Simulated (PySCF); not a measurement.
# Energy of Cu along an even scaling of the cell

System: Cu (Fm-3m, 1 atom in the cell).
Method: Kohn-Sham DFT of a periodic cell in Gaussian orbitals, PBEsol, DZVP-MOLOPT-SR/GTH-PBE, no spin polarisation (PySCF 2.14.0).

The 7 runs differ only in the geometry, by an even scaling of the cell at fixed fractional positions. The structure derives from an entry of the Crystallography Open Database.

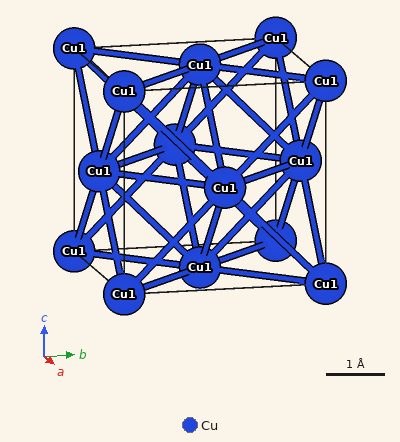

Figure 1. The structure of run 4 (ball-and-stick view of the cell 4 times as large as that of the calculation, set on its symmetry axes, seen slightly off an axis; atoms are numbered from 1 in the order of the input). An atom can appear more than once, as a periodic image.

### Input of run 4
```python
import json
import numpy as np
from pyscf.pbc import gto, scf, dft, df
from pyscf.pbc.tools import pyscf_ase
from ase.io import read

atoms = read('Cu.xyz')
cell = pyscf_ase.cell_from_ase(atoms)
cell.basis = 'DZVP-MOLOPT-SR-GTH-q11'
cell.pseudo = 'GTH-PBE-q11'
cell.ke_cutoff = 174  # hartree
cell.exp_to_discard = 0.02
cell.precision = 1e-08
cell.max_memory = 5880  # MB
cell.verbose = 4
cell.build()

res = {}
kpts = cell.make_kpts([2, 2, 2])
mf = dft.KRKS(cell, kpts, xc='pbesol')
mf = mf.multigrid_numint()
mf = mf.smearing(sigma=0.00183747, method='fermi')  # hartree
mf.conv_tol = 1e-07
mf.max_cycle = 60

atoms.calc = pyscf_ase.PySCF(method=mf)
print('ASE energy = %.8f eV' % atoms.get_potential_energy())
mf = atoms.calc.method_scan
res.update(converged=bool(mf.converged), e_tot=mf.e_tot, nelec=cell.nelectron, nao=cell.nao, mesh=list(map(int, cell.mesh)), a=cell.lattice_vectors().tolist(), coords=cell.atom_coords().tolist(),
           mo_energy=[np.real(x).tolist() for x in mf.mo_energy], mo_occ=[np.real(x).tolist() for x in mf.mo_occ])
res.update(e_free=mf.e_free, e_zero=mf.e_zero)
res.update(kpts=cell.get_scaled_kpts(kpts).tolist())
res['parts'] = {k: float(np.real(v)) for k, v in mf.scf_summary.items() if np.isscalar(v)}
json.dump(res, open('results.json', 'w'))
if not mf.converged:
    raise SystemExit('SCF not converged')

print('levels (eV)')
for i, kp in enumerate(res['kpts'][:40]):
    print('k %7.4f %7.4f %7.4f  ' % tuple(kp), ' '.join('%.3f' % (x * 27.211386) for x in res['mo_energy'][i][:11]))

# Mulliken populations
dm, s = np.asarray(mf.make_rdm1()), np.asarray(mf.get_ovlp())
sites = cell.aoslice_by_atom()[:, 2:]
tot = np.einsum('kij,kji->i', dm, s).real / len(kpts)
res['mulliken'] = [cell.atom_charge(i) - tot[a0:a1].sum() for i, (a0, a1) in enumerate(sites)]
print('Mulliken charges', np.round(res['mulliken'], 5))
res['done'] = True
json.dump(res, open('results.json', 'w'))
```

### File Cu.xyz of run 4
```
1
Lattice="0.0000000000 1.8075000000 1.8075000000 1.8075000000 0.0000000000 1.8075000000 1.8075000000 1.8075000000 0.0000000000" Properties=species:S:1:pos:R:3 pbc="T T T"
Cu     0.0000000000      0.0000000000      0.0000000000
```

Command:
```bash
OMP_NUM_THREADS=4 python -u run.py > log
```

Lattice vectors (Å) and fractional positions of run 4:
```
   0.000000    1.807500    1.807500
   1.807500    0.000000    1.807500
   1.807500    1.807500    0.000000
Cu  0.000000  0.000000  0.000000
```

Run 3 has the same physical settings and fractional positions; its lattice vectors (Å) are:
```
   0.000000    1.795369    1.795369
   1.795369    0.000000    1.795369
   1.795369    1.795369    0.000000
```

### Results, with one run withheld

| run | volume per atom (Å³) | free energy per atom, from the lowest run given (meV) |
| --- | --- | --- |
| 1 | 11.102 | 200.43 |
| 2 | 11.338 | 152.06 |
| 3 | 11.574 | ? |
| 4 | 11.810 | 75.19 |
| 5 | 12.047 | 45.33 |
| 6 | 12.283 | 20.43 |
| 7 | 12.519 | 0.00 |

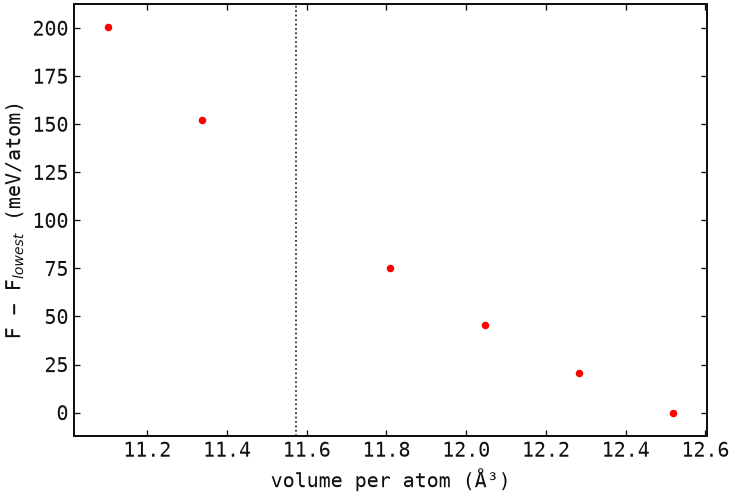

Figure 2. Free energy per atom of the runs given; the dotted line marks run 3.

Fit the runs given and predict run 3.

A cubic polynomial in V^(−2/3) (the Birch–Murnaghan form), fitted to the 6 runs given, misses them by at most 0.03 meV per atom. With x = V^(−2/3) − 0.19259 Å⁻², it reads F = 72.254 + 12481 x + 3.3462e+05 x² + 1.105e+06 x³ (meV per atom). At run 3 it gives 110.55 meV per atom, and the run itself gives 110.56. The fit has no minimum inside this range.

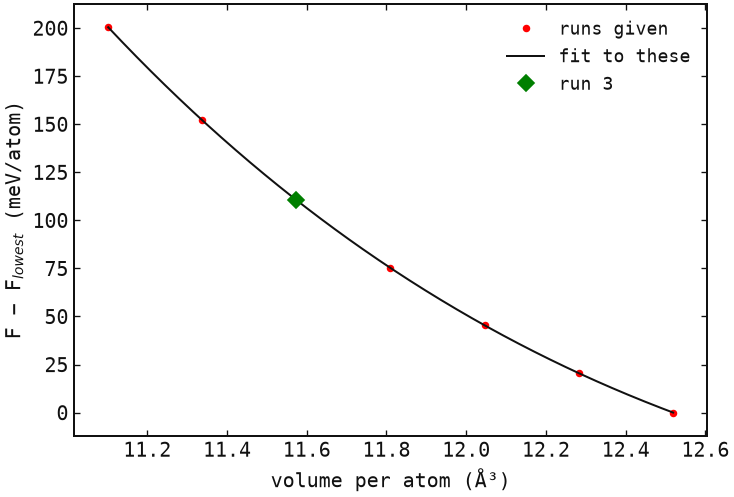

Figure 3. The fit and the withheld run.

### Output, shortened to warnings, some set-up lines, iterations and results (run 3)
```
[...]
cycle= 1 E= -47.9116564450737  delta_E= 0.206  |g|= 0.493  |ddm|= 4.57
cycle= 2 E= -47.843205143105  delta_E= 0.0685  |g|=  1.1  |ddm|= 3.74
cycle= 3 E= -47.9261413167654  delta_E= -0.0829  |g|= 0.226  |ddm|=  2.6
cycle= 4 E= -47.9237242501849  delta_E= 0.00242  |g|= 0.261  |ddm|= 0.969
cycle= 5 E= -47.9216605057215  delta_E= 0.00206  |g|= 0.339  |ddm|= 1.15
[... 19 lines ...]
cycle= 25 E= -47.9296904329178  delta_E= 0.000518  |g|= 0.0826  |ddm|= 0.205
cycle= 26 E= -47.9302104582436  delta_E= -0.00052  |g|= 0.024  |ddm|= 0.127
cycle= 27 E= -47.9302331620084  delta_E= -2.27e-05  |g|= 0.00113  |ddm|= 0.0558
cycle= 28 E= -47.9302347561284  delta_E= -1.59e-06  |g|= 6.77e-06  |ddm|= 0.00251
cycle= 29 E= -47.9302347641845  delta_E= -8.06e-09  |g|= 6e-07  |ddm|= 1.37e-05
    sigma = 0.00183747  Optimized mu = 0.444813112429  entropy = 0.819960828948
nelec by numeric integration = 11.000000000000025
    Total E(T) = -47.9302347756749  Free energy = -47.9317414290992  E0 = -47.930988102387
Extra cycle  E= -47.9302347756749  delta_E= -1.15e-08  |g|= 8.22e-06  |ddm|= 1.96e-05
converged SCF energy = -47.9302347756749
ASE energy = -1304.24812051 eV
levels (eV)
k  0.0000  0.0000  0.0000   3.534 10.311 10.312 10.312 11.188 11.188 40.048 40.048 40.048 40.386 45.698
k -0.0000 -0.0000  0.5000   8.078 10.269 10.269 11.809 11.809 12.017 17.218 35.858 35.859 39.848 43.248
k  0.0000  0.5000 -0.0000   8.078 10.269 10.269 11.809 11.809 12.017 17.218 35.858 35.859 39.848 43.248
k  0.0000  0.5000  0.5000   8.298 8.815 11.781 11.969 11.969 14.573 20.744 26.629 26.629 33.388 37.404
k  0.5000  0.0000  0.0000   8.078 10.269 10.269 11.809 11.809 12.017 17.218 35.858 35.859 39.848 43.248
k  0.5000  0.0000  0.5000   8.298 8.815 11.781 11.969 11.969 14.573 20.744 26.629 26.629 33.388 37.404
k  0.5000  0.5000  0.0000   8.298 8.815 11.781 11.969 11.969 14.573 20.744 26.629 26.629 33.388 37.404
k  0.5000  0.5000  0.5000   8.077 10.269 10.269 11.809 11.809 12.017 17.218 35.860 35.860 39.848 43.248
Mulliken charges [-0.]
```

Notes: Points of doubt noted for this run: coarse mesh. The k-point mesh is coarse for a cell of this size, so the results may not be converged.

Run times: 7 timed runs behind this needed 59 s to 2.6 min of wall time each (median 92 s), on 4 threads of AMD EPYC 7R43 (Zen 3). The hosts were shared with other jobs.
